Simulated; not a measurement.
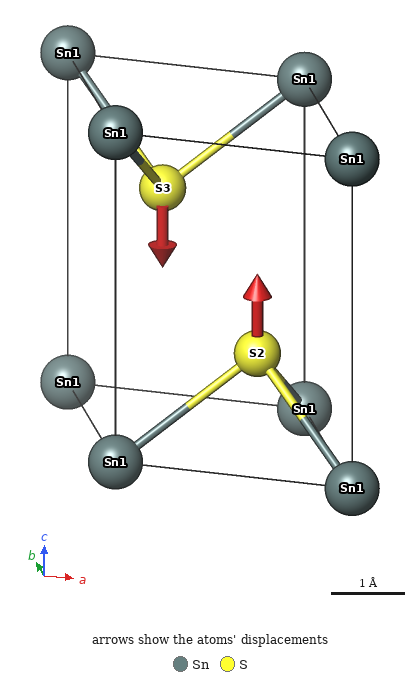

One vibrational mode of crystalline SnS₂ relaxed at 30 GPa at the zone centre. The red arrows give the relative displacements of the atoms. A ball-and-stick model of the cell of the calculation, seen from a free direction.

Computed with DFT PBE, scalar-relativistic, plane waves, PAW.

Input
```yaml
crystal:
  lattice:
    - [3.4690253535, 0.0, 0.0]
    - [-1.7345126767, 3.0042640825, 0.0]
    - [0.0, 0.0, 4.8251973701]
  atoms:
    - { symbol: Sn, position: [0.0, 0.0, 0.0] }
    - { symbol: S, position: [0.6666666667, 0.3333333333, 0.3025418114] }
    - { symbol: S, position: [0.3333333333, 0.6666666667, 0.6974581886] }
basis:
  ecutwfc: 420
kpoints:
  mp_grid: { grid: [12, 12, 10] }
hamiltonian:
  xc: pbe
scf:
  occupations: { method: fermi_dirac, width: 0.15 }
output:
  eigenvalues: true
phonons:
  method: dfpt
  eigenvectors: true
```

Run as
```bash
dft run input.yaml --threads 1 --pin off --max-ram 3072MiB --backend cpu --events-out ev --progress --plain --runs-dir out
```

The frequencies depend somewhat on the k-mesh and the smearing.

Q: What mode is this, and where does it lie in the spectrum?

A: This is the A₁g mode at 358 cm⁻¹, optical level 3 of 4, counted from below, Raman-active by symmetry. The Sn atoms stay at rest; all motion is along c; atoms of one kind move against one another, with no net shift of their sublattice.

Run time: the PBE phonon run behind this took 2.8 min on one thread of Arm Neoverse V1, with a peak memory of 1.3 GiB. The host was shared with other jobs. The program was a development build.
